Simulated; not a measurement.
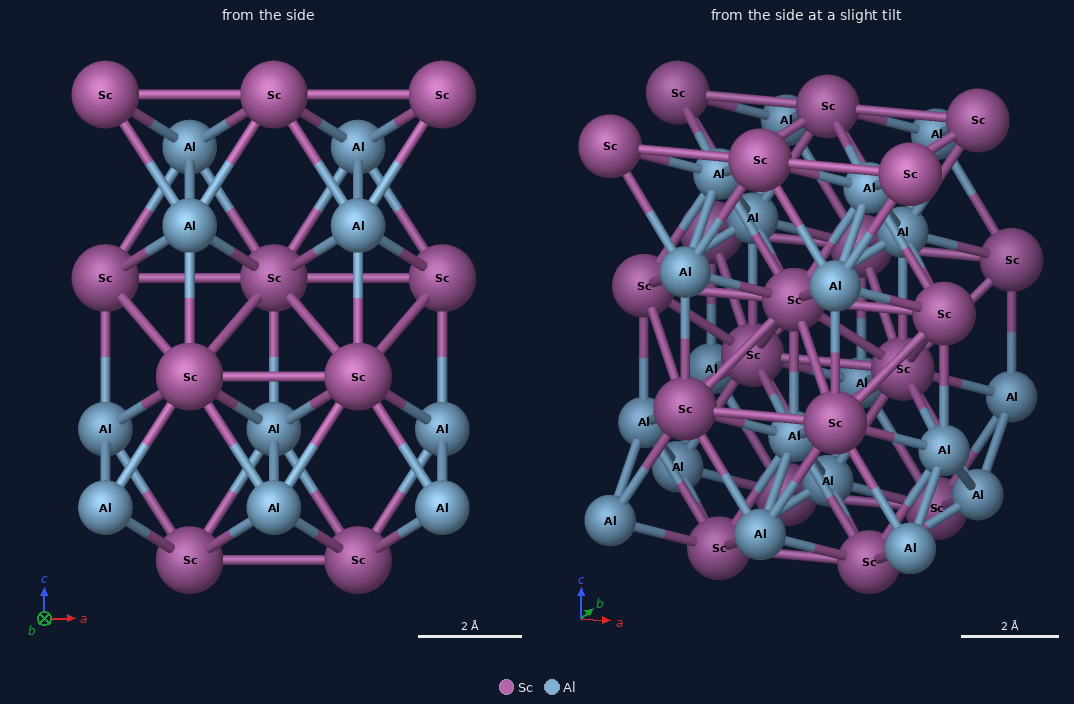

A ball-and-stick picture of a periodic slab, seen from the side and from the side at a slight tilt. The surface normal points up in side views; the vacuum is left out. 2×2 cells are drawn in the plane, with atoms at the edges repeated.

The cell holds 4 Sc, 4 Al.

Question: What are the top and bottom terminations?

Answer: The top face ends in Sc, the bottom face in Sc. The two faces are alike.

Question: What is the slab's thickness, atom centre to atom centre?

Answer: About 9 Å from the lowest to the highest atom.

Question: Name the atomic layers in order from the top face down.

Answer: Eight planes: Sc / Al / Al / Sc / Sc / Al / Al / Sc.

Starting structure: a structure listed in the Materials Project. The crystal was then opened or pressed together across a cut. A calculation with the program used it as input.

The PBEsol single point behind this (8 atoms in its input) took 32 s of wall time on 2 threads of Intel Xeon 6975P-C (Granite Rapids), with a peak memory of 1.1 GiB. The host was shared, so the time is rough. The program was a development build.
